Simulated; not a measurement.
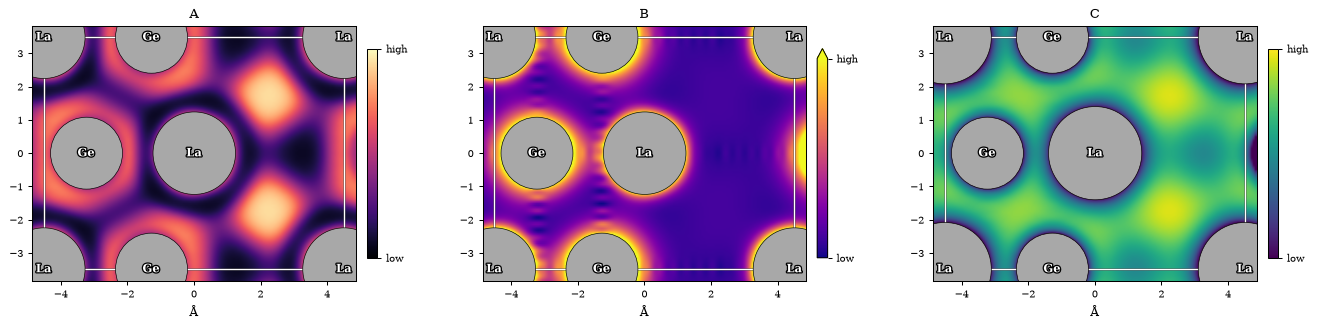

La$_{5}$Ge$_{3}$: 3 fields on the (010) plane of the conventional cell, with unlabelled colour scales. Grey discs cover the atomic cores.

Space group P6₃/mcm; a structure from a database of computed crystals, not necessarily the ambient phase.

Computed with DFT, r2SCAN, plane-wave PAW, default files, scalar-relativistic.

**The panels show electron localisation function, electrostatic potential energy of an electron and valence pseudo-density in some order. Assign them.**

Panel A: electron localisation function. Panel B: valence pseudo-density. Panel C: electrostatic potential energy of an electron (low next to the atoms, rising into the space between them). From the grid: La–Ge (3.24 Å): ρ is about 0.17 e/Å³ halfway; the ELF peaks at about 0.65 in the valence shell of Ge, 1.3 Å from its nucleus, and drops to about 0.20 between the two atoms.

The run behind this (16 atoms in its input) took 8.3 min on one thread of Arm Neoverse N1, with a peak memory of 2.4 GiB. The host was shared, and the program was a development build.
